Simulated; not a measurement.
**Two runs on Cu**

System: Cu (I4/mmm, 1 atom in the cell).
Method of the first run: DFT r2SCAN, scalar-relativistic, plane waves, PAW, no spin polarisation.

The structure derives from a Materials Project entry. Text and figures count atoms from 1; the logs count them from 0 in places.

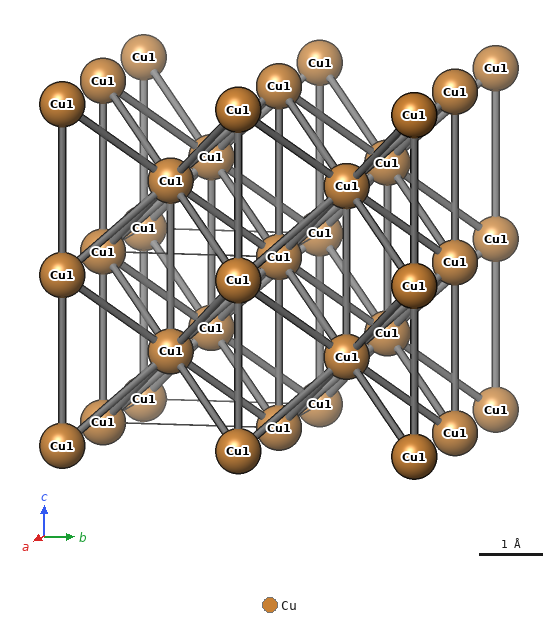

Figure 1. The structure as given in the input (ball-and-stick view of the cell 2 times as large as that of the calculation, set on its symmetry axes, repeated 2 × 2 × 2, seen slightly off an axis; atoms are numbered from 1 in the order of the input). An atom can appear more than once, as a periodic image.

**Input file, the first run**
```yaml
crystal:
  lattice:
    - [-1.44279332, 1.44279332, 1.37608145]
    - [1.44279332, -1.44279332, 1.37608145]
    - [1.44279332, 1.44279332, -1.37608145]
  atoms:
    - { symbol: Cu, position: [0.0, 0.0, 0.0] }
basis:
  ecutwfc: 500
kpoints:
  mp_grid: { grid: [8, 8, 8] }
hamiltonian:
  xc: r2scan
scf:
  occupations: { method: gaussian, width: 0.1 }
output:
  forces: true
  stress: true
  eigenvalues: true
```

Command:
```bash
dft run input.yaml --threads 1 --pin off --max-ram 2560MiB --backend cpu --events-out ev --progress --plain --runs-dir out
```

Hardware: 1 thread of AMD EPYC (Zen 5), 32 GiB of memory available, shared host.

**Output, shortened to warnings, some set-up lines, iterations and results (the first run)**
```
Basis set: ecut = 500 eV, 313 PW (Γ), exchange–correlation on 72×72×72 points (64 copies of the dense FFT grid, shifted against one another)
Symmetry: 16 space group operations
k-points: 59 of 512
Initial density: superposition of atomic densities (neutral atoms: chi_scale 0, normalization atom), corrected by the library's trained network
[...]
SCF iter   1: F=—  HF=-6631.183035 eV  |F-HF|=—  |Δ(HF+E_count)|=         —  Δρ=3.89e-2  dr2=9.40e-2  dr2_τ=6.91e-4  ethr=1.77e-3  ⟨swp⟩=5.1  Hψ=4119  notcnv=0
SCF iter   2: F=—  HF=-6631.193381 eV  |F-HF|=—  |Δ(HF+E_count)|=   1.03e-2  Δρ=3.80e-2  dr2=8.97e-2  dr2_τ=1.00e-3  ethr=4.94e-4  ⟨swp⟩=2.4  Hψ=1888  notcnv=0  defer=23
SCF iter   3: F=—  HF=-6631.165637 eV  |F-HF|=—  |Δ(HF+E_count)|=   2.77e-2  Δρ=4.27e-3  dr2=1.12e-3  dr2_τ=1.12e-5  ethr=4.72e-4  ⟨swp⟩=2.1  Hψ=1372  notcnv=0  defer=23
SCF iter   4: F=—  HF=-6631.165634 eV  |F-HF|=—  |Δ(HF+E_count)|=   3.64e-6  Δρ=5.23e-4  dr2=2.46e-5  dr2_τ=5.84e-7  ethr=5.90e-6  ⟨swp⟩=1.7  Hψ=1051  notcnv=0  defer=23
SCF iter   5: F=—  HF=-6631.165641 eV  |F-HF|=—  |Δ(HF+E_count)|=   7.24e-6  Δρ=1.90e-4  dr2=2.13e-6  dr2_τ=6.77e-8  ethr=1.30e-7  ⟨swp⟩=2.1  Hψ=1059  notcnv=0  defer=23
SCF iter   6: F=—  HF=-6631.165645 eV  |F-HF|=—  |Δ(HF+E_count)|=   4.03e-6  Δρ=3.96e-5  dr2=1.16e-7  dr2_τ=1.32e-9  ethr=1.12e-8  ⟨swp⟩=2.0  Hψ=1129  notcnv=0  defer=23
SCF iter   7: F=-6631.165645 eV  HF=-6631.165645 eV  |F-HF|=7.01e-10  |Δ(HF+E_count)|=   1.31e-8  Δρ=3.63e-6  dr2=6.63e-10  dr2_τ=2.77e-11  ethr=5.26e-10  ⟨swp⟩=5.9  Hψ=3588  …
SCF 1 converged in 7 iterations: F = -6631.165645 eV  dr2 = 6.63e-10
SCF converged after 7 iterations
Free energy (F): -6631.165645 eV
Harris-Foulkes:  -6631.165645 eV  (|F-HF|=7.01e-10)
Internal energy: -6631.161109 eV  (E = F + TS)
E sigma→0 (E₀):  -6631.163377 eV
Entropy (-TS):   -0.004535 eV (-4.535 meV/atom)
Fermi energy:    17.298010 eV
--- Per-component energies (eV) ---
  E_band       = -375.538777
  E_kinetic    = 299.954105
  E_local      = -4004.701914  (includes V_loc(G=0)·N_el)
  E_nonlocal   = 395.550268
  E_hartree    = 1770.389551
  E_xc         = -83.895043
  E_vxc        = -124.805062  (∫ρ·V_xc dr)
  E_paw        = -1678.222473  (= ΣΔE_a)
  E_vpaw       = -491.295773  (= ΣTr[D̂ρ^β])
  E_aug_tail   = 0.000155  (compensation charges beyond the density's cutoff)
  E_vtau       = 8.978168  (kinetic-family band-sum trace: ∫τ·v_τ [+ j·A + Jᵃ·Aᵃ] dr)
  E_ewald      = -3329.934651
  E_core_change = -0.301108  (= ΣΔE_core)
  E_smearing   = -0.004535  (= −TS)
  E_closure    = 0.000000  (closes the sum)
  Σ components = -6631.165645   (vs F -6631.165645, Δ=0.00e0)
--- Forces (eV/Å), atoms counted from 1 ---
  atom   1  Cu     0.00000000     0.00000000     0.00000000
  max |Σ_I F_I| component: 6.78e-32 eV/Å
--- Stress (GPa, compression-positive) ---
        0.274133       0.000000       0.000000
        0.000000       0.274133       0.000000
        0.000000       0.000000       0.910781
  P = ⅓ Tr σ = 0.4863 GPa (4.863 kbar)
```

The second run used a changed input.

**The two runs side by side**

| quantity | the first run | the second run |
| --- | --- | --- |
| outcome | converged | converged |
| free energy per atom (eV) | −6631.1656 | −6631.1961 |
| energy per atom, smearing taken to zero (eV) | −6631.1634 | −6631.1946 |
| gap on the mesh (eV) | 0.00 | 0.00 |
| pressure (GPa) | 0.49 | 0.27 |
| largest force (eV/Å) | 0.000 | 0.000 |
| SCF iterations | 7 | 7 |
| irreducible k-points | 59 | 244 |
| plane waves at Γ | 313 | 313 |
| wall time (shared host) | 0.63 s | 1.6 s |

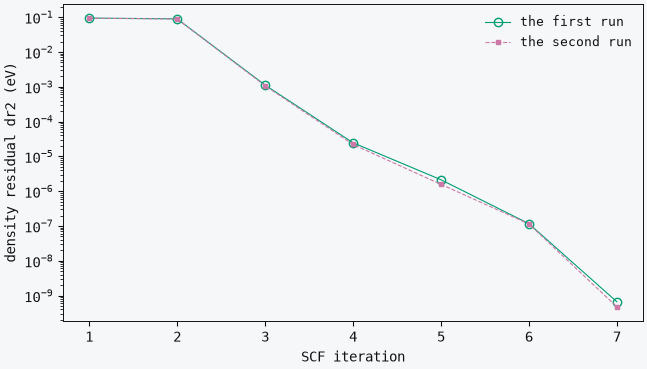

Figure 2. Convergence of the two runs: density residual dr2 against the SCF iteration. The first run takes 7 iterations in all, and the second run takes 7.

What was changed in the input?

The change (lines with − go, lines with + come):
```diff
-  mp_grid: { grid: [8, 8, 8] }
+  mp_grid: { grid: [14, 14, 14] }
```

The free energy of the second run is 30.4 meV per atom lower, which measures how much it depends on this numerical setting. The pressure goes from 0.49 to 0.27 GPa. The number of SCF iterations is the same. The irreducible k-points go from 59 to 244.

**Output, shortened to warnings, some set-up lines, iterations and results (the second run)**
```
Basis set: ecut = 500 eV, 313 PW (Γ), exchange–correlation on 72×72×72 points (64 copies of the dense FFT grid, shifted against one another)
Symmetry: 16 space group operations
k-points: 244 of 2744
Initial density: superposition of atomic densities (neutral atoms: chi_scale 0, normalization atom), corrected by the library's trained network
[...]
SCF iter   1: F=—  HF=-6631.213364 eV  |F-HF|=—  |Δ(HF+E_count)|=         —  Δρ=3.87e-2  dr2=9.34e-2  dr2_τ=7.28e-4  ethr=1.77e-3  ⟨swp⟩=5.1  Hψ=17045  notcnv=0
SCF iter   2: F=—  HF=-6631.223643 eV  |F-HF|=—  |Δ(HF+E_count)|=   1.03e-2  Δρ=3.78e-2  dr2=8.85e-2  dr2_τ=9.97e-4  ethr=4.92e-4  ⟨swp⟩=2.4  Hψ=7836  notcnv=0  defer=100
SCF iter   3: F=—  HF=-6631.196148 eV  |F-HF|=—  |Δ(HF+E_count)|=   2.75e-2  Δρ=4.08e-3  dr2=1.07e-3  dr2_τ=8.31e-6  ethr=4.66e-4  ⟨swp⟩=2.1  Hψ=5689  notcnv=0  defer=100
SCF iter   4: F=—  HF=-6631.196078 eV  |F-HF|=—  |Δ(HF+E_count)|=   6.98e-5  Δρ=4.93e-4  dr2=2.20e-5  dr2_τ=5.88e-7  ethr=5.66e-6  ⟨swp⟩=1.5  Hψ=4313  notcnv=0  defer=100
SCF iter   5: F=—  HF=-6631.196080 eV  |F-HF|=—  |Δ(HF+E_count)|=   2.08e-6  Δρ=1.62e-4  dr2=1.57e-6  dr2_τ=4.09e-8  ethr=1.16e-7  ⟨swp⟩=2.3  Hψ=4430  notcnv=0  defer=100
SCF iter   6: F=—  HF=-6631.196083 eV  |F-HF|=—  |Δ(HF+E_count)|=   2.93e-6  Δρ=4.02e-5  dr2=1.14e-7  dr2_τ=1.50e-9  ethr=8.25e-9  ⟨swp⟩=2.0  Hψ=4673  notcnv=0  defer=100
SCF iter   7: F=-6631.196083 eV  HF=-6631.196083 eV  |F-HF|=4.16e-10  |Δ(HF+E_count)|=   2.32e-8  Δρ=3.16e-6  dr2=4.73e-10  dr2_τ=2.54e-11  ethr=5.26e-10  ⟨swp⟩=5.8  Hψ=14716 …
SCF 1 converged in 7 iterations: F = -6631.196083 eV  dr2 = 4.73e-10
SCF converged after 7 iterations
Free energy (F): -6631.196083 eV
Harris-Foulkes:  -6631.196083 eV  (|F-HF|=4.16e-10)
Internal energy: -6631.193206 eV  (E = F + TS)
E sigma→0 (E₀):  -6631.194644 eV
Entropy (-TS):   -0.002877 eV (-2.877 meV/atom)
Fermi energy:    17.229979 eV
--- Per-component energies (eV) ---
  E_band       = -375.553885
  E_kinetic    = 299.977172
  E_local      = -4004.691117  (includes V_loc(G=0)·N_el)
  E_nonlocal   = 395.462942
  E_hartree    = 1770.373776
  E_xc         = -83.907577
  E_vxc        = -124.831278  (∫ρ·V_xc dr)
  E_paw        = -1678.172797  (= ΣΔE_a)
  E_vpaw       = -491.206032  (= ΣTr[D̂ρ^β])
  E_aug_tail   = 0.000155  (compensation charges beyond the density's cutoff)
  E_vtau       = 8.984884  (kinetic-family band-sum trace: ∫τ·v_τ [+ j·A + Jᵃ·Aᵃ] dr)
  E_ewald      = -3329.934651
  E_core_change = -0.301108  (= ΣΔE_core)
  E_smearing   = -0.002877  (= −TS)
  E_closure    = -0.000000  (closes the sum)
  Σ components = -6631.196083   (vs F -6631.196083, Δ=0.00e0)
--- Forces (eV/Å), atoms counted from 1 ---
  atom   1  Cu     0.00000000     0.00000000    -0.00000000
  max |Σ_I F_I| component: 8.01e-32 eV/Å
--- Stress (GPa, compression-positive) ---
        0.456049       0.000000       0.000000
        0.000000       0.456049       0.000000
        0.000000       0.000000      -0.103158
  P = ⅓ Tr σ = 0.2696 GPa (2.696 kbar)
```
